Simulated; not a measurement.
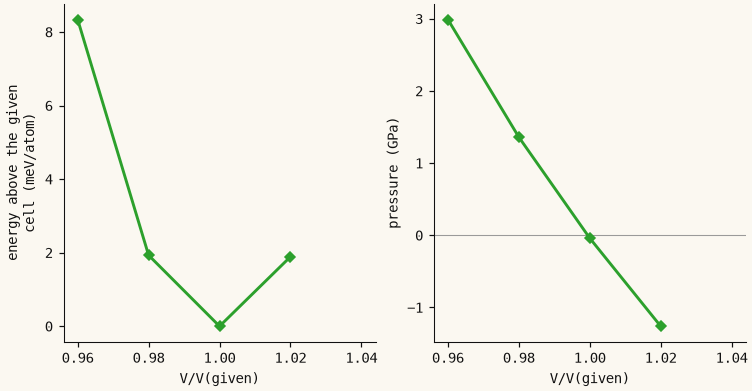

Plotted: energy above the given cell and pressure against V/V(given) for Hf₃Te₂, space group I4/mmm (No. 139).

The given structure:
```
Hf Te
1.0
    -1.83829    1.83829    8.73355
     1.83829   -1.83829    8.73355
     1.83829    1.83829   -8.73355
Hf Te
3 2
Direct
  0.90376 0.90376 0.00000
  0.09624 0.09624 0.00000
  0.50000 0.50000 0.00000
  0.32751 0.32751 0.00000
  0.67249 0.67249 0.00000
```

Computed with an electronic-structure code: plane-wave density functional theory, PAW datasets, Gaussian smearing 0.05 eV: equation of state, the given zero-pressure cell scaled in volume with shape and atoms relaxed (as far as symmetry leaves them free). Level: BLYP with D3(BJ), no spin polarisation. The state reached is without moments.

```tsv
setting	value
exact exchange fraction	0
fraction rule	fixed
exchange screening	0 1/Å
wave cutoff	420 eV
k mesh	10×10×10
```

V(given) is 23.61 Å³/atom.

The point at V/V(given) 1.04 is left out of the plot. What does the calculation give there?

```csv
V/V(given),energy above the given cell (meV/atom),pressure (GPa)
1.04,6.96,-2.27
```

Note: no spin-orbit coupling, which matters for these elements.

Time and hardware: 5 of the runs behind this (inputs of 5 atoms) needed 49 to 54 s of wall time each (median 52 s), on 4 threads of Arm Neoverse V2. Launch command: `dft run input.yaml --threads 4 --pin off --max-ram 8192MiB --backend cpu --events-out ev --progress --plain --runs-dir out`. The hosts were shared with other jobs. The program was a development build.
